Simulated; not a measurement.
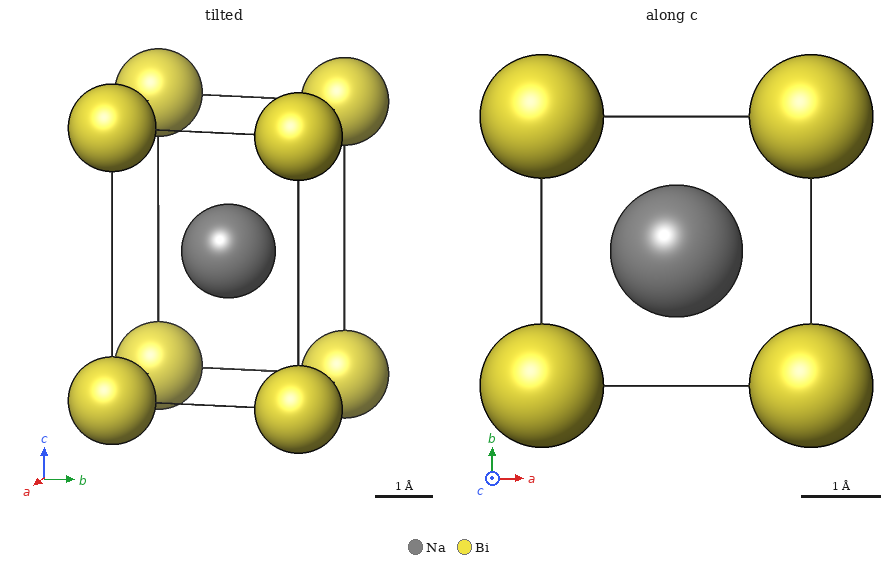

View slightly off an axis and along the c axis, drawn as a spheres-only model. Atoms at the boundary of the conventional unit cell (the box) are drawn once for each face, edge or corner they touch.

NaBi, CuAu (L1₀) type, space group P4/mmm (No. 123), a = 3.424 Å, b = 3.424 Å, c = 4.955 Å, α = 90.00°, β = 90.00°, γ = 90.00°. It goes back to a structure listed in the Materials Project. Earlier steps of the study may have refined or changed the cell and positions. It went into a calculation with the program.

This one geometry was computed with an electronic-structure code (DFT, plane waves, PAW) at four levels of theory: r2SCAN, PBE with spin-orbit coupling, PBE and PBEsol.

Which level gives the highest pressure at this volume, and what does that say about its equilibrium volume?

Answer. Highest: PBE with spin-orbit coupling (0.7 GPa), which points to the largest equilibrium volume. Lowest, with the smallest volume: r2SCAN (-0.9 GPa) and PBEsol (-1.4 GPa). Levels within 0.5 GPa of each other can't be told apart.

How does the band gap change with the level of theory?

Answer. All levels give a metal.

Collect the results in a table.

Answer.
| level | cutoff (eV) | k-mesh of the run's cell | gap (eV) | pressure (GPa) |
| --- | --- | --- | --- | --- |
| r2SCAN | 500 | 12×12×10 | metal | -0.9 |
| PBE with spin-orbit coupling | 420 | 12×12×10 | metal | 0.7 |
| PBE | 420 | 12×12×10 | metal | 0.0 |
| PBEsol | 420 | 12×12×10 | metal | -1.4 |

Gaps are taken on the k-mesh, the band path or extra points of each run.

Wall times with 2 atoms in the input: PBEsol single point, 36 s; PBE single point, 37 s; r2SCAN single point, 80 s; PBE single point with spin-orbit coupling, 95 s. They ran on one thread (processor not recorded). Launch command: `dft run input.yaml --threads 1 --pin off --max-ram 2560MiB --backend cpu --events-out ev --progress --plain --runs-dir out`. This isn't a like-for-like benchmark. The program was a development build.
